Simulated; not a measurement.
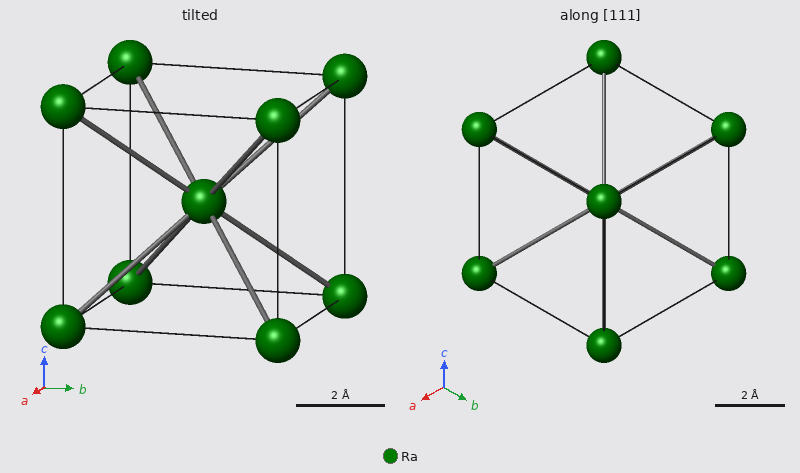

A ball-and-stick rendering, viewed slightly off an axis and along [111]. The frame is the conventional unit cell; atoms at its boundary are shown with their periodic copies. Cell: a = 5.148 Å, b = 5.148 Å, c = 5.148 Å, α = 90.00°, β = 90.00°, γ = 90.00°.

Give a description of the structure.

- The element is radium.
- It belongs to space group Im-3m (No. 229) and has a body-centred cubic lattice.
- The structure is of the kind named body-centred cubic (W type).
- The cell holds two atoms.
- Around each Ra lie eight Ra in a cubic arrangement at about 4.5 Å.
- The bonds build a three-dimensional framework.

The structure was taken from a structure as deposited in the Crystallography Open Database. Earlier steps of the study may have refined or changed the cell and positions. It went into a calculation with the program.

Cost: the run behind this took 42 s of wall time on one thread (processor not recorded). The program was a development build.
